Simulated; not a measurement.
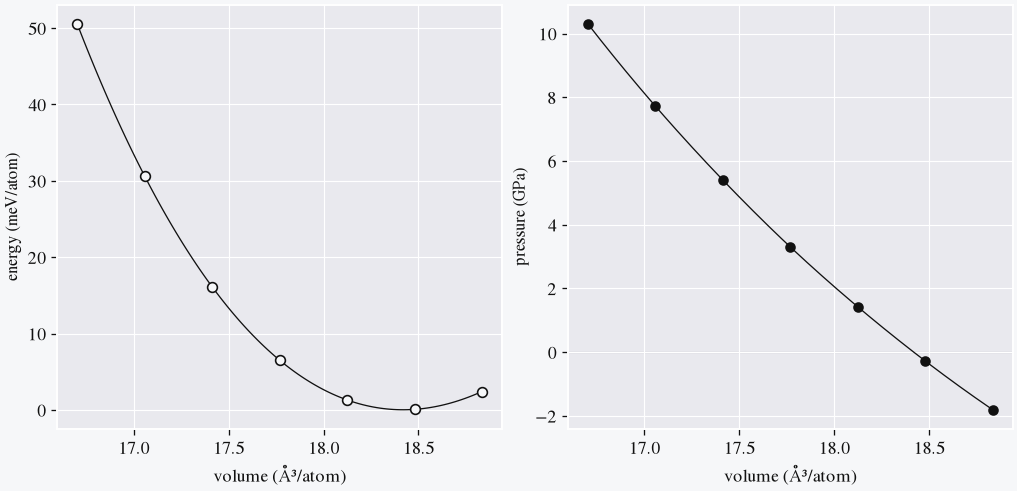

Caption: Energy and pressure against volume for SnO, space group P4/nmm (No. 129).

A third-order Birch–Murnaghan fit gives V0 = 18.42 Å³/atom, B0 = 85 GPa and B′ = 4.4. The energy is 50.54 meV/atom at volume 16.70 Å³/atom and 2.39 meV/atom at 18.84 Å³/atom; the lowest computed point is at volume 18.48 Å³/atom (0.07 meV/atom). The pressure falls from 10.30 GPa at volume 16.70 Å³/atom to −1.81 GPa at 18.84 Å³/atom, and changes sign near 18.42 Å³/atom.

Computed with an electronic-structure code: plane-wave DFT, no spin polarisation; energies at scaled volumes of the given cell, shape and fractions fixed, counted from the fit's minimum, third-order Birch-Murnaghan fit. Level: BPBE.

- k mesh: 7×7×6
- occupations: Fermi–Dirac
- smearing width: 0.05 eV
- potentials: built-in PAW
- wave cutoff: 420 eV
- density cutoff: 1680 eV

Cell as given: a = 3.814 Å, b = 3.814 Å, c = 4.887 Å, α = 90.00°, β = 90.00°, γ = 90.00°; 4 atoms.

Caveats: the functional was run on potentials made for another functional; the atomic fractions, and in a volume scan the shape, are frozen while scaling, which makes layered, chain and framework solids too stiff.

Timing: the BPBE equation of state behind this (4 atoms in its input) took 51 s on 2 threads of Intel Xeon at 2.5 GHz (Skylake/Cascade Lake). The host was shared with other jobs. The program was a development build.
